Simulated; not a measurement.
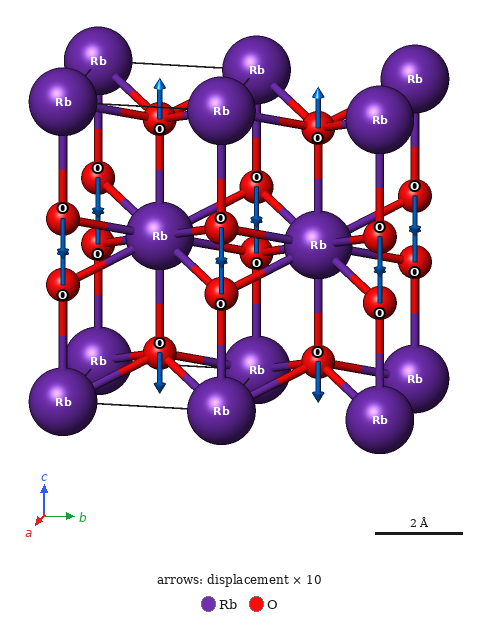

A relaxation of solid RbO$_{2}$ (a generated structure, set up in I4/mmm) (coarse preliminary run). The starting structure is drawn; blue arrows show the displacements (the part carried along by the change of the cell is left out), magnified 10 times.

Style: ball-and-stick. Shown: the conventional cell (2 times the calculation's cell), repeated 1 × 2 × 1 with one cell outlined, slightly off an axis. Lengths and directions refer to the drawn axes.

Case: Sr → Rb on all its sites, cell and atoms relaxed.

All numbers below come from DFT PBE, scalar-relativistic, plane waves, PAW. Settings: plane-wave cutoff 420 eV; k-point mesh 8 × 8 × 8; occupations gaussian; smearing width 0.1 eV; no spin polarisation; cell and atoms relaxed; force threshold 0.05 eV/Å; at most 60 steps.

Q: Which element moves most?

A: Oxygen: up to 0.098 Å, against 0.000 Å for rubidium.

Q: What happened in the run?

A: The largest moves relative to the cell, 0.098 Å, are those of O atoms. Rb stays in place. The volume changes by +21.8 %, with a = b 3.739 → 4.175 Å (+11.7 %), c 7.155 → 6.991 Å (−2.3 %). Some distances before and after: O–Rb 2.759 → 3.028 Å, O–O 1.577 → 1.344 Å, O–Rb 2.789 → 2.823 Å. Bond angles that change, for instance: Rb–O–Rb 146.8° → 154.4°, Rb–O–Rb 106.6° → 102.8°. The space group stays I4/mmm (No. 139). Over 7 accepted moves (11 points after the start) the energy falls by 347 meV per atom. Largest force component: 4.6 eV/Å at the start, 0.0011 eV/Å at the end. The pressure goes from 1.25 to 0.20 GPa. The line search rejected the trial step at point 2 of the run. The SCF was repeated 3 times at an unchanged geometry on a basis and grid sized afresh for the cell, which shifted the energy by 24.8 meV per atom at most.

Limits of the set-up: an odd number of electrons was run without spin polarisation, which fails if the electron would localise.

The PBE cell relaxation behind this (3 atoms in its input) took 18 s (wall time) on one thread (processor not recorded). The program was a development build.
